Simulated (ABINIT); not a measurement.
**Zr₂CN: geometry relaxation (part 3 of 3)**

Zr₂CN (R-3m, 4 atoms in the cell); Kohn-Sham DFT of a periodic cell, LDA, JTH PAW LDA v2.0, no spin polarisation (ABINIT 10.8.3); cutoff 707.5 eV, 8×8×8 k-mesh, fermi-dirac of 0.05 eV. The structure derives from a Materials Project entry.

Geometry of the input (Å; fractional positions):
```
1.6450  0.9497  5.3726
-1.6450  0.9497  5.3726
0.0000  -1.8995  5.3726
Zr 0.2509  0.2509  0.2509
Zr 0.7491  0.7491  0.7491
N  0.5000  0.5000  0.5000
C  0.0000  0.0000  0.0000
```

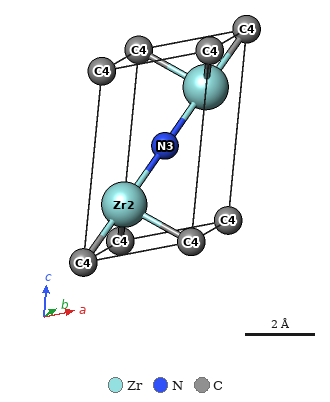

*The geometry at step 2 of the log (ball-and-stick view of the reduced cell, seen slightly off an axis; atoms are numbered from 1 in the order of the input).*

What the program printed, continued:
```
--- !ResultsGS
iteration_state: {dtset: 1, itime: 4, icycle: 1, }
comment   : Summary of ground state results
lattice_vectors:
- [  3.0624078,   1.7680820,  10.0127480, ]
- [ -3.0624078,   1.7680820,  10.0127480, ]
- [  0.0000000,  -3.5361639,  10.0127480, ]
lattice_lengths: [  10.61883,   10.61883,   10.61883, ]
lattice_angles: [ 33.524,  33.524,  33.524, ] # degrees, (23, 13, 12)
lattice_volume:   3.2528943E+02
convergence: {deltae:  5.770E-12, res2:  7.089E-10, residm:  4.715E-06, diffor: null, }
etotal    :  -1.11382765E+02
entropy   :   0.00000000E+00
fermie    :   4.93434961E-01
cartesian_stress_tensor: # hartree/bohr^3
- [ -3.07547789E-06,   0.00000000E+00,   0.00000000E+00, ]
- [  0.00000000E+00,  -3.07547729E-06,  -3.92558080E-14, ]
- [  0.00000000E+00,  -3.92558080E-14,  -3.42285453E-06, ]
pressure_GPa:   9.3890E-02
xred      :
- [  2.5066E-01,   2.5066E-01,   2.5066E-01, Zr]
- [  7.4934E-01,   7.4934E-01,   7.4934E-01, Zr]
- [  5.0000E-01,   5.0000E-01,   5.0000E-01,  N]
- [  0.0000E+00,   0.0000E+00,   0.0000E+00,  C]
cartesian_forces: # hartree/bohr
- [ -5.27164104E-19,  -7.25447189E-19,  -1.49250610E-03, ]
- [  5.27164104E-19,   7.25447189E-19,   1.49250610E-03, ]
- [ -0.00000000E+00,  -0.00000000E+00,  -0.00000000E+00, ]
- [ -0.00000000E+00,  -0.00000000E+00,  -0.00000000E+00, ]
force_length_stats: {min:   0.00000000E+00, max:   1.49250610E-03, mean:   7.46253052E-04, }
...

 Integrated electronic density in atomic spheres:
 ------------------------------------------------
 Atom  Sphere_radius  Integrated_density
    1        2.22030          9.10078789
    2        2.22030          9.10078789
    3        1.20497          2.54741918
    4        1.50737          2.45192554

---OUTPUT-----------------------------------------------------------------------

 Cartesian coordinates (xcart) [bohr]
  7.56038233719536E-17  2.47203462416728E-11  7.52950027865785E+00
  7.01552293865656E-16  7.38994585162262E-11  2.25087437311023E+01
  4.44089209850063E-16  4.93098895049116E-11  1.50191220048801E+01
  0.00000000000000E+00  0.00000000000000E+00  0.00000000000000E+00
 Reduced coordinates (xred)
  2.50663796332812E-01  2.50663796332812E-01  2.50663796332812E-01
  7.49336203667188E-01  7.49336203667188E-01  7.49336203667188E-01
  5.00000000000000E-01  5.00000000000000E-01  5.00000000000000E-01
  0.00000000000000E+00  0.00000000000000E+00  0.00000000000000E+00
 Cartesian forces (fcart) [Ha/bohr]; max,rms= 1.49251E-03 6.09313E-04 (free atoms)
 -5.27164104191913E-19 -7.25447188523376E-19 -1.49250610492982E-03
  5.27164104191913E-19  7.25447188523376E-19  1.49250610492982E-03
 -0.00000000000000E+00 -0.00000000000000E+00 -0.00000000000000E+00
 -0.00000000000000E+00 -0.00000000000000E+00 -0.00000000000000E+00
 Gradient of E wrt nuclear positions in reduced coordinates (gred)
  1.49440875219796E-02  1.49440875219796E-02  1.49440875219796E-02
 -1.49440875219796E-02 -1.49440875219796E-02 -1.49440875219796E-02
  0.00000000000000E+00 -0.00000000000000E+00 -0.00000000000000E+00
  0.00000000000000E+00 -0.00000000000000E+00 -0.00000000000000E+00
 Scale of Primitive Cell (acell) [bohr]
  1.06188312777875E+01  1.06188312777875E+01  1.06188312777493E+01
 Real space primitive translations (rprimd) [bohr]
  3.06240776957066E+00  1.76808195011917E+00  1.00127480032534E+01
 -3.06240776957065E+00  1.76808195011917E+00  1.00127480032534E+01
  0.00000000000000E+00 -3.53616390013973E+00  1.00127480032534E+01
 Unitary Cell Volume (ucvol) [Bohr^3]=  3.25289425175996E+02
 Angles (23,13,12)= [degrees]
  3.35236692085826E+01  3.35236692085826E+01  3.35236692091605E+01
 Lengths [Bohr]
  1.06188312777875E+01  1.06188312777875E+01  1.06188312777493E+01
 Stress tensor in cartesian coordinates (strten) [Ha/bohr^3]
 -3.07547788504225E-06  0.00000000000000E+00  0.00000000000000E+00
  0.00000000000000E+00 -3.07547729368370E-06 -3.92558079837618E-14
  0.00000000000000E+00 -3.92558079837618E-14 -3.42285453463348E-06
 Total energy (etotal) [Ha]= -1.11382764588195E+02

 Difference of energy with previous step (new-old):
           Absolute (Ha)=-8.89597E-06
           Relative     =-7.98685E-08

--- Iteration: ( 5/60) Internal Cycle: (1/1)
--------------------------------------------------------------------------------

---SELF-CONSISTENT-FIELD CONVERGENCE--------------------------------------------

--- !BeginCycle
iteration_state: {dtset: 1, itime: 5, icycle: 1, }
solver: {iscf: 17, nstep: 100, nline: 4, wfoptalg: 10, }
tolerances: {tolvrs: 1.00E-09, }
...

     iter   Etot(hartree)      deltaE(h)  residm     nres2
 ETOT  1  -111.38277717589    -1.114E+02 1.302E-05 2.745E-02
 ETOT  2  -111.38277540847     1.767E-06 4.381E-06 8.434E-03
 ETOT  3  -111.38277159576     3.813E-06 4.326E-06 1.091E-03
 ETOT  4  -111.38277122582     3.699E-07 2.942E-06 1.624E-04
 ETOT  5  -111.38277118899     3.682E-08 3.055E-06 5.199E-06
 ETOT  6  -111.38277118671     2.286E-09 2.126E-06 8.748E-07
 ETOT  7  -111.38277118650     2.060E-10 2.201E-06 6.373E-08
 ETOT  8  -111.38277118649     1.403E-11 1.540E-06 3.913E-09
 ETOT  9  -111.38277118649    -1.279E-13 1.587E-06 4.971E-11

 At SCF step    9       nres2   =  4.97E-11 < tolvrs=  1.00E-09 =>converged.

 Cartesian components of stress tensor (hartree/bohr^3)
  sigma(1 1)= -1.22934712E-06  sigma(3 2)= -3.92477153E-14
  sigma(2 2)= -1.22934653E-06  sigma(3 1)=  0.00000000E+00
  sigma(3 3)=  2.51637694E-06  sigma(2 1)=  0.00000000E+00

--- !ResultsGS
iteration_state: {dtset: 1, itime: 5, icycle: 1, }
comment   : Summary of ground state results
lattice_vectors:
- [  3.0625715,   1.7681765,  10.0137796, ]
- [ -3.0625715,   1.7681765,  10.0137796, ]
- [  0.0000000,  -3.5363529,  10.0137796, ]
lattice_lengths: [  10.61987,   10.61987,   10.61987, ]
lattice_angles: [ 33.522,  33.522,  33.522, ] # degrees, (23, 13, 12)
lattice_volume:   3.2535772E+02
convergence: {deltae: -1.279E-13, res2:  4.971E-11, residm:  1.587E-06, diffor: null, }
etotal    :  -1.11382771E+02
entropy   :   0.00000000E+00
fermie    :   4.93496210E-01
cartesian_stress_tensor: # hartree/bohr^3
- [ -1.22934712E-06,   0.00000000E+00,   0.00000000E+00, ]
- [  0.00000000E+00,  -1.22934653E-06,  -3.92477153E-14, ]
- [  0.00000000E+00,  -3.92477153E-14,   2.51637694E-06, ]
pressure_GPa:  -5.6570E-04
xred      :
- [  2.5052E-01,   2.5052E-01,   2.5052E-01, Zr]
- [  7.4948E-01,   7.4948E-01,   7.4948E-01, Zr]
- [  5.0000E-01,   5.0000E-01,   5.0000E-01,  N]
- [  8.5518E-20,  -5.5555E-20,  -2.4970E-20,  C]
cartesian_forces: # hartree/bohr
- [ -1.87967893E-21,  -7.57864808E-21,  -2.77055950E-05, ]
- [  1.87967893E-21,   7.57864808E-21,   2.77055950E-05, ]
- [ -0.00000000E+00,  -0.00000000E+00,  -0.00000000E+00, ]
- [ -0.00000000E+00,  -0.00000000E+00,  -0.00000000E+00, ]
force_length_stats: {min:   0.00000000E+00, max:   2.77055950E-05, mean:   1.38527975E-05, }
...

 Integrated electronic density in atomic spheres:
 ------------------------------------------------
 Atom  Sphere_radius  Integrated_density
    1        2.22030          9.10077411
    2        2.22030          9.10077411
    3        1.20497          2.54828108
    4        1.50737          2.45066929

---OUTPUT-----------------------------------------------------------------------

 Cartesian coordinates (xcart) [bohr]
 -5.77739899635279E-16  2.47090569816947E-11  7.52597932992549E+00
 -1.38251746694333E-15  7.39210647678673E-11  2.25153595736255E+01
 -2.22044604925031E-16  4.93156626646396E-11  1.50206694517755E+01
  4.32044850941333E-19  1.41281880592318E-19  5.00055698861542E-20
 Reduced coordinates (xred)
  2.50520769200333E-01  2.50520769200333E-01  2.50520769200333E-01
  7.49479230799667E-01  7.49479230799667E-01  7.49479230799667E-01
  5.00000000000000E-01  5.00000000000000E-01  5.00000000000000E-01
  8.55179456710465E-20 -5.55546314919825E-20 -2.49696382933087E-20
 Cartesian forces (fcart) [Ha/bohr]; max,rms= 2.77056E-05 1.13108E-05 (free atoms)
 -1.87967892832531E-21 -7.57864808492468E-21 -2.77055949772012E-05
  1.87967892832531E-21  7.57864808492468E-21  2.77055949772012E-05
 -0.00000000000000E+00 -0.00000000000000E+00 -0.00000000000000E+00
 -0.00000000000000E+00 -0.00000000000000E+00 -0.00000000000000E+00
 Gradient of E wrt nuclear positions in reduced coordinates (gred)
  2.77437722744874E-04  2.77437722744874E-04  2.77437722744874E-04
 -2.77437722744874E-04 -2.77437722744874E-04 -2.77437722744874E-04
  0.00000000000000E+00 -0.00000000000000E+00 -0.00000000000000E+00
  0.00000000000000E+00 -0.00000000000000E+00 -0.00000000000000E+00
 Scale of Primitive Cell (acell) [bohr]
  1.06198669781614E+01  1.06198669781614E+01  1.06198669781231E+01
 Real space primitive translations (rprimd) [bohr]
  3.06257147653895E+00  1.76817646638139E+00  1.00137796345170E+01
 -3.06257147653895E+00  1.76817646638139E+00  1.00137796345170E+01
  0.00000000000000E+00 -3.53635293266415E+00  1.00137796345170E+01
 Unitary Cell Volume (ucvol) [Bohr^3]=  3.25357722796636E+02
 Angles (23,13,12)= [degrees]
  3.35221480756731E+01  3.35221480756731E+01  3.35221480762509E+01
 Lengths [Bohr]
  1.06198669781614E+01  1.06198669781614E+01  1.06198669781231E+01
 Stress tensor in cartesian coordinates (strten) [Ha/bohr^3]
 -1.22934712072816E-06  0.00000000000000E+00  0.00000000000000E+00
  0.00000000000000E+00 -1.22934652955348E-06 -3.92477152914061E-14
  0.00000000000000E+00 -3.92477152914061E-14  2.51637694137150E-06
 Total energy (etotal) [Ha]= -1.11382771186487E+02

 Difference of energy with previous step (new-old):
           Absolute (Ha)=-6.59829E-06
           Relative     =-5.92398E-08

 At Broyd/MD step   5, gradients are converged :
  max grad (force/stress) = 2.5164E-04 < tolmxf= 5.0000E-04 ha/bohr (free atoms)

================================================================================

 ----iterations are completed or convergence reached----

 Mean square residual over all n,k,spin=   26.110E-10; max=  15.872E-07
 reduced coordinates (array xred) for    4 atoms
       0.250520769200      0.250520769200      0.250520769200
       0.749479230800      0.749479230800      0.749479230800
       0.500000000000      0.500000000000      0.500000000000
       0.000000000000     -0.000000000000     -0.000000000000
 rms dE/dt=  1.9618E-04; max dE/dt=  2.7744E-04; dE/dt below (all hartree)
    1       0.000277437723      0.000277437723      0.000277437723
    2      -0.000277437723     -0.000277437723     -0.000277437723
    3       0.000000000000      0.000000000000      0.000000000000
    4       0.000000000000      0.000000000000      0.000000000000

 cartesian coordinates (angstrom) at end:
    1     -0.00000000000000     0.00000000001308     3.98257674842177
    2     -0.00000000000000     0.00000000003912    11.91461517356630
    3     -0.00000000000000     0.00000000002610     7.94859596099403
    4      0.00000000000000     0.00000000000000     0.00000000000000

 cartesian forces (hartree/bohr) at end:
    1     -0.00000000000000    -0.00000000000000    -0.00002770559498
    2      0.00000000000000     0.00000000000000     0.00002770559498
    3     -0.00000000000000    -0.00000000000000    -0.00000000000000
    4     -0.00000000000000    -0.00000000000000    -0.00000000000000
 frms,max,avg= 1.1310762E-05 2.7705595E-05   0.000E+00  0.000E+00  0.000E+00 h/b

 cartesian forces (eV/Angstrom) at end:
    1     -0.00000000000000    -0.00000000000000    -0.00142467897536
    2      0.00000000000000     0.00000000000000     0.00142467897536
    3     -0.00000000000000    -0.00000000000000    -0.00000000000000
    4     -0.00000000000000    -0.00000000000000    -0.00000000000000
 frms,max,avg= 5.8162276E-04 1.4246790E-03   0.000E+00  0.000E+00  0.000E+00 e/A
 length scales= 10.619866978161 10.619866978161 10.619866978123 bohr
              =  5.619791583852  5.619791583852  5.619791583832 angstroms
 Fermi (or HOMO) energy (hartree) =   0.49350   Average Vxc (hartree)=  -0.47136
 Eigenvalues (hartree) for nkpt=  65  k points:
 kpt#   1, nband= 21, wtk=  0.00195, kpt=  0.0000  0.0000  0.0000 (reduced coord)
  -1.29887   -1.29361   -0.52076   -0.48217   -0.48217   -0.47875   -0.47858   -0.47858
  -0.05494    0.12775    0.24209    0.31841    0.31841    0.45389    0.46229    0.46229
   0.49780    0.49841    0.49841    0.57060    0.57060
      occupation numbers for kpt#   1
   2.00000    2.00000    2.00000    2.00000    2.00000    2.00000    2.00000    2.00000
   2.00000    2.00000    2.00000    2.00000    2.00000    2.00000    2.00000    2.00000
   0.17547    0.12927    0.12927    0.00000    0.00000
 prteigrs : prtvol=0 or 1, do not print more k-points.

 Fermi (or HOMO) energy (eV) =  13.42872   Average Vxc (eV)= -12.82629
 Eigenvalues (   eV  ) for nkpt=  65  k points:
 kpt#   1, nband= 21, wtk=  0.00195, kpt=  0.0000  0.0000  0.0000 (reduced coord)
 -35.34396  -35.20094  -14.17066  -13.12049  -13.12049  -13.02749  -13.02288  -13.02288
  -1.49487    3.47617    6.58764    8.66440    8.66440   12.35096   12.57958   12.57958
  13.54580   13.56232   13.56232   15.52685   15.52685
 prteigrs : prtvol=0 or 1, do not print more k-points.

--- !EnergyTerms
iteration_state     : {dtset: 1, itime: 5, icycle: 1, }
comment             : Components of total free energy in Hartree
kinetic             :  3.34985567741151E+01
hartree             :  1.38576444645218E+01
xc                  : -1.83199805741147E+01
Ewald energy        : -1.00558818777933E+02
psp_core            :  3.88995640899540E+00
local_psp           : -6.72646566264195E+01
PAW spherical_terms :  2.35146981934683E+01
internal            : -1.11382600137367E+02
'-kT*entropy'       : -1.69681029603442E-04
total_energy        : -1.11382769818396E+02
total_energy_eV     : -3.03087957067558E+03
...

--- !EnergyTermsDC
iteration_state     : {dtset: 1, itime: 5, icycle: 1, }
comment             : '"Double-counting" decomposition of free energy'
band_energy         : -6.30644973242195E+00
Ewald energy        : -1.00558818777933E+02
psp_core            :  3.88995640899540E+00
xc_dc               : -1.13610918258679E+01
PAW spherical_terms :  2.95380242177036E+00
internal            : -1.11382601505457E+02
'-kT*entropy'       : -1.69681029603442E-04
total_energy_dc     : -1.11382771186487E+02
total_energy_dc_eV  : -3.03087960790322E+03
...

--- !EnergyTermsWithPAWCore
iteration_state     : {dtset: 1, itime: 5, icycle: 1, }
comment             : 'Components of total free energy, including PAW core contributions'
Total energy        : -7.28221562551379E+03
Total energy DC     : -7.28221562688188E+03
Total energy (eV)   : -1.98159182112374E+05
Total energy DC (eV): -1.98159182149601E+05
...

 rms coord change=  2.9131E-04   atom, delta coord (reduced):
     1       -0.000411970800     -0.000411970800     -0.000411970800
     2        0.000411970800      0.000411970800      0.000411970800
     3        0.000000000000      0.000000000000      0.000000000000
     4        0.000000000000     -0.000000000000     -0.000000000000

 Cartesian components of stress tensor (hartree/bohr^3)
  sigma(1 1)= -1.22934712E-06  sigma(3 2)= -3.92477153E-14
  sigma(2 2)= -1.22934653E-06  sigma(3 1)=  0.00000000E+00
  sigma(3 3)=  2.51637694E-06  sigma(2 1)=  0.00000000E+00

-Cartesian components of stress tensor (GPa)         [Pressure= -5.6570E-04 GPa]
- sigma(1 1)= -3.61686410E-02  sigma(3 2)= -1.15470765E-09
- sigma(2 2)= -3.61686236E-02  sigma(3 1)=  0.00000000E+00
- sigma(3 3)=  7.40343656E-02  sigma(2 1)=  0.00000000E+00

== END DATASET(S) ==============================================================
================================================================================

 -outvars: echo values of variables after computation  --------
            acell      1.0619866978E+01  1.0619866978E+01  1.0619866978E+01 Bohr
           etotal     -1.1138277119E+02
            fcart     -1.8796789283E-21 -7.5786480849E-21 -2.7705594977E-05
                       1.8796789283E-21  7.5786480849E-21  2.7705594977E-05
                      -0.0000000000E+00 -0.0000000000E+00 -0.0000000000E+00
                      -0.0000000000E+00 -0.0000000000E+00 -0.0000000000E+00
            rprim      2.8838134064E-01  1.6649704464E-01  9.4292891381E-01
                      -2.8838134064E-01  1.6649704464E-01  9.4292891381E-01
                       0.0000000000E+00 -3.3299408928E-01  9.4292891381E-01
           strten     -1.2293471207E-06 -1.2293465296E-06  2.5163769414E-06
                      -3.9247715291E-14  0.0000000000E+00  0.0000000000E+00
           xangst     -3.0572678851E-16  1.3075469849E-11  3.9825767484E+00
                      -7.3159673669E-16  3.9117342854E-11  1.1914615174E+01
                      -1.1750094465E-16  2.6096724805E-11  7.9485959610E+00
                       2.2862828905E-19  7.4763151472E-20  2.6461807984E-20
             xred      2.5052076920E-01  2.5052076920E-01  2.5052076920E-01
                       7.4947923080E-01  7.4947923080E-01  7.4947923080E-01
                       5.0000000000E-01  5.0000000000E-01  5.0000000000E-01
                       8.5517945671E-20 -5.5554631492E-20 -2.4969638293E-20
 Calculation completed.
```

Trajectory as extended XYZ (Å, eV, eV/Å), 5 frames, from step=0 to step=4:
```
4
Lattice="1.6450 0.9497 5.3726 -1.6450 0.9497 5.3726 0.0000 -1.8995 5.3726" Properties=species:S:1:pos:R:3:forces:R:3 step=0 energy=-3030.80575
Zr    0.0000    0.0000    4.0445    0.0000   0.0000  -0.0955
Zr    0.0000    0.0000   12.0734    0.0000   0.0000   0.0955
N     0.0000    0.0000    8.0589    0.0000   0.0000   0.0000
C     0.0000    0.0000    0.0000    0.0000   0.0000   0.0000
4
Lattice="1.6271 0.9394 5.3169 -1.6271 0.9394 5.3169 0.0000 -1.8788 5.3169" Properties=species:S:1:pos:R:3:forces:R:3 step=1 energy=-3030.87379
Zr    0.0000    0.0000    4.0016    0.0000   0.0000  -0.1549
Zr    0.0000    0.0000   11.9492    0.0000   0.0000   0.1549
N     0.0000    0.0000    7.9754    0.0000   0.0000   0.0000
C     0.0000    0.0000    0.0000    0.0000   0.0000   0.0000
4
Lattice="1.6205 0.9356 5.2977 -1.6205 0.9356 5.2977 0.0000 -1.8711 5.2977" Properties=species:S:1:pos:R:3:forces:R:3 step=2 energy=-3030.87919
Zr    0.0000    0.0000    3.9850    0.0000   0.0000  -0.1170
Zr    0.0000    0.0000   11.9080    0.0000   0.0000   0.1170
N     0.0000    0.0000    7.9465    0.0000   0.0000   0.0000
C     0.0000    0.0000    0.0000    0.0000   0.0000   0.0000
4
Lattice="1.6206 0.9356 5.2985 -1.6206 0.9356 5.2985 0.0000 -1.8713 5.2985" Properties=species:S:1:pos:R:3:forces:R:3 step=3 energy=-3030.87943
Zr    0.0000    0.0000    3.9844    0.0000   0.0000  -0.0767
Zr    0.0000    0.0000   11.9111    0.0000   0.0000   0.0767
N     0.0000    0.0000    7.9478    0.0000   0.0000   0.0000
C     0.0000    0.0000    0.0000    0.0000   0.0000   0.0000
4
Lattice="1.6206 0.9357 5.2991 -1.6206 0.9357 5.2991 0.0000 -1.8714 5.2991" Properties=species:S:1:pos:R:3:forces:R:3 step=4 energy=-3030.87961
Zr    0.0000    0.0000    3.9826    0.0000   0.0000  -0.0014
Zr    0.0000    0.0000   11.9146    0.0000   0.0000   0.0014
N     0.0000    0.0000    7.9486    0.0000   0.0000   0.0000
C     0.0000    0.0000    0.0000    0.0000   0.0000   0.0000
```

Summary:

| quantity | value |
| --- | --- |
| outcome | converged |
| space group (tolerance 0.01 Å) | R-3m (166) |
| electrons treated | 33 |
| free energy | −3030.8796 eV |
| Fermi energy | 13.429 eV |
| gap on the k-point mesh | none (metallic) |
| pressure | 0.00 GPa |
| final volume | 48.21 Å³ |
| largest force (length of the vector) at the end | 0.001 eV/Å |
| final cell | a = 5.620 Å, b = 5.620 Å, c = 5.620 Å, α = 33.52°, β = 33.52°, γ = 33.52° |
| hardware | 4 threads of Arm Neoverse V2, 24 GiB of memory available, shared host |
| wall time | 5.8 min (CPU time 23 min) |
| peak memory | 0.92 GiB |

The cell holds an odd number of electrons but the run has no spin polarisation.
